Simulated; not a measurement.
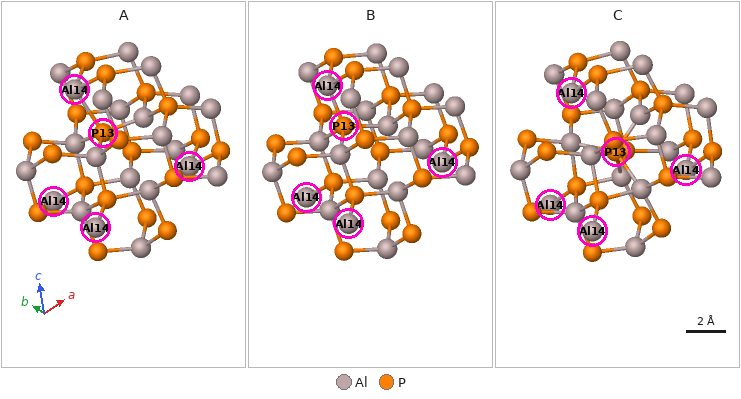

3 geometries from a converged minimum-energy path of a defect cell of composition Al$_{8}$P$_{7}$ with a P vacancy (15 atoms in the cell), shuffled. The picture is a ball-and-stick view of the atoms within 6.1 Å of the middle of the path, seen slightly off an axis. The atoms that move most are ringed. Bonds to atoms that aren't drawn are left out.

Method: DFT, PAW plane waves, PBE. Run with plane-wave cutoff 420 eV; k-point mesh 2 × 2 × 2; Gaussian smearing 0.1 eV; 5 movable images; climbing image; force threshold 0.1 eV/Å; iteration limit 40.

> One of them is the converged climbing image. Which?

C. In order along the path, whose images run from 0 to 6: B (image 0, 0.00 eV), A (image 1, +0.52 eV), C (image 3, +1.42 eV). A P atom travels furthest, 3.84 Å from end to end, along [1 0 −1], on a path that bends up to 0.41 Å away from the straight line. At the highest image its nearest neighbour (Al) is 2.32 Å away, against 2.35 Å at the start, and the surrounding atoms stand up to 0.63 Å off the mean of their end positions.

Limits of the set-up: the k-point mesh may be coarse for a cell with partly filled bands; the periodic images lie only 7.7 Å apart, so the values are limited by the cell's size.

The run behind this (15 atoms in its input) needed 82 s (wall time) on 4 threads of Intel Xeon Platinum 8488C (Sapphire Rapids), with a peak memory of 1.1 GiB. Launch command: `dft run input.yaml --threads 4 --pin off --max-ram 8192MiB --backend cpu --events-out ev --progress --plain --runs-dir out`. The host was shared, so the time is rough. The program was a development build.
